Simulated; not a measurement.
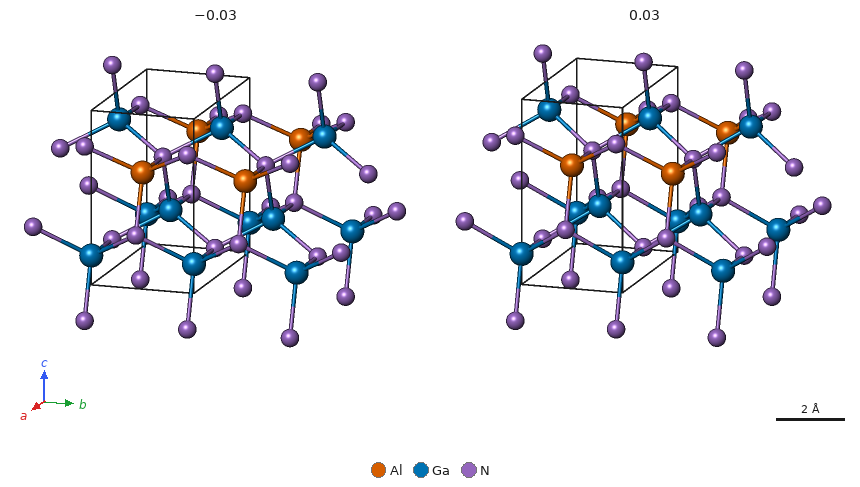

Crystalline AlGa₃N₄ (set up in Pm), under uniaxial strain along c (a, b and atoms relaxed), with energies (extrapolated to zero smearing) counted from the relaxed crystal, which is the row at zero. The picture shows the first and the last member. A ball-and-stick model of the cell of the calculation, repeated 1 × 2 × 1 with one cell outlined, seen slightly off an axis.

Computed with an electronic-structure code: DFT r2SCAN, scalar-relativistic, plane waves, PAW. Settings: plane-wave cutoff 500 eV; k-point mesh 6 × 8 × 4; occupations gaussian; smearing width 0.02 eV; no spin polarisation; force threshold 0.008 eV/Å.

```json
{"strain": "−0.03", "energy (meV/atom)": "9.89", "a (Å)": "5.162", "b (Å)": "3.197", "c (Å)": "5.313", "band gap (eV)": "2.83"}
{"strain": "−0.015", "energy (meV/atom)": "2.46", "a (Å)": "5.151", "b (Å)": "3.179", "c (Å)": "5.395", "band gap (eV)": "2.88"}
{"strain": "0.0", "energy (meV/atom)": "0.00", "a (Å)": "5.139", "b (Å)": "3.163", "c (Å)": "5.477", "band gap (eV)": "2.89"}
{"strain": "0.015", "energy (meV/atom)": "?", "a (Å)": "?", "b (Å)": "?", "c (Å)": "?", "band gap (eV)": "?"}
{"strain": "0.03", "energy (meV/atom)": "9.70", "a (Å)": "5.112", "b (Å)": "3.137", "c (Å)": "5.641", "band gap (eV)": "2.69"}
```

Q: One row is withheld. What does the calculation give there?

A: A parabola through three neighbouring rows (−0.015, 0.0, 0.03) gives, with Lagrange weights, (−0.3333)(2.46) + (1.0000)(0.00) + (0.3333)(9.70) = 2.41 meV/atom. The calculation gives 2.44 meV/atom (a = 5.126 Å, b = 3.149 Å, c = 5.559 Å). The estimate is 0.03 meV/atom too low. For the gap a parabola through the rows −0.015, 0.0, 0.03 gives 2.83 eV, and the calculation 2.79 eV (semilocal gaps, lower than measured ones as a rule). From the first member to the last: Ga–N 1.939 → 1.985 Å, Al–N 1.871 → 1.916 Å, Ga–N 1.918 → 1.958 Å.

The whole series:

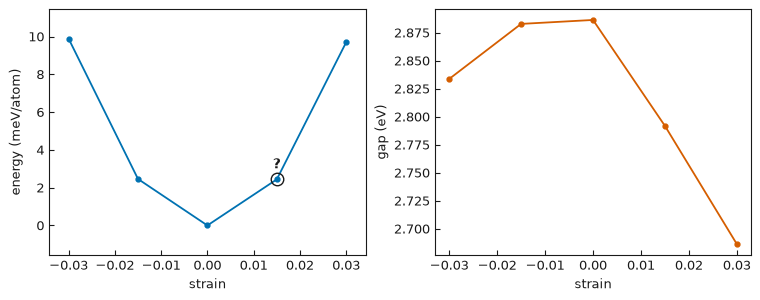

Whether another phase lies lower wasn't checked.

Wall-clock times with 8 atoms in the input, where recorded: r2SCAN single point, 22 s on 2 threads of Intel Xeon Platinum 8375C (Ice Lake); r2SCAN cell relaxation (4 runs), 2.2 to 2.4 min each on 2 threads of Arm Neoverse V1. Launch command: `dft run input.yaml --threads 2 --pin off --max-ram 5120MiB --backend cpu --events-out ev --progress --plain --runs-dir out`. Each time covers all that its run computed. The hosts were shared, so the times are rough. The program was a development build.
